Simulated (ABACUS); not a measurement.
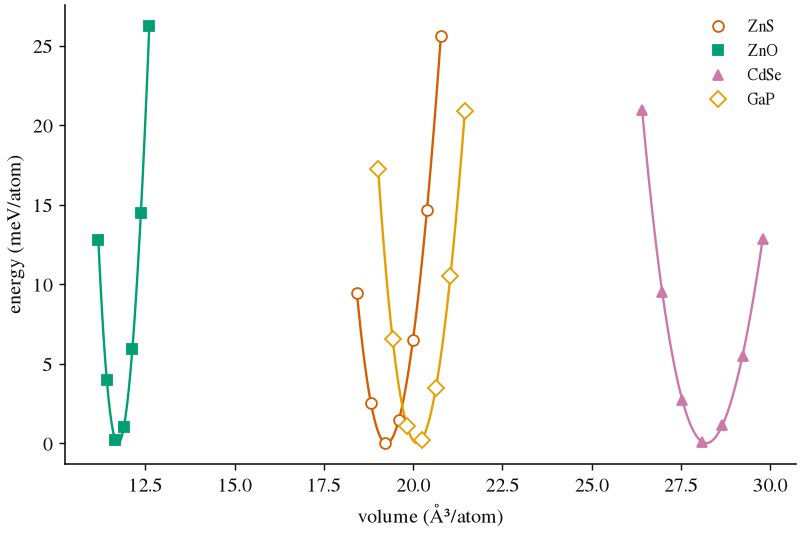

Plotted: energy against volume, with one curve for each compound, for CdSe, GaP, ZnO and ZnS (all in space group P6_3mc (No. 186)).

Method: DFT in plane waves or numerical atomic orbitals with pseudopotentials, no spin polarisation; energies at scaled volumes of the given cell, shape and fractions fixed, counted from the fit's minimum, third-order Birch-Murnaghan fit (ABACUS 3.10.1). Level: PBEsol.

occupations Fermi–Dirac; smearing width 0.05 eV; potentials PseudoDojo NC SR 0.4.1 PBEsol standard.

Settings that differ: ZnS: density cutoff 4570 eV, wave cutoff 1140 eV, k mesh 8×8×5; ZnO: density cutoff 4570 eV, wave cutoff 1140 eV, k mesh 9×9×5; CdSe: density cutoff 5610 eV, wave cutoff 1400 eV, k mesh 7×7×4; GaP: density cutoff 4410 eV, wave cutoff 1100 eV, k mesh 8×8×4.

> Order the curves by fitted equilibrium volume, smallest first.

ZnO 11.735, ZnS 19.256, GaP 20.112, CdSe 28.213 Å³/atom.

> Order the curves by fitted bulk modulus, smallest first.

CdSe 51.7, ZnS 78.3, GaP 84.4, ZnO 145.8 GPa.

Limits of the calculation: the atomic fractions, and in a volume scan the shape, are frozen while scaling, which makes layered, chain and framework solids too stiff.

Cost: 32 timed runs behind this (PBEsol equation of state; inputs of 4 atoms) took 18 s to 6.1 min of wall time each (median 26 s), on 4 MPI ranks of Intel Xeon 6975P-C (Granite Rapids) or Intel Xeon Platinum 8259CL (Skylake/Cascade Lake). Launch command: `OMP_NUM_THREADS=1 mpirun -np 4 abacus > log`. The hosts were shared with other jobs, which can slow a run.
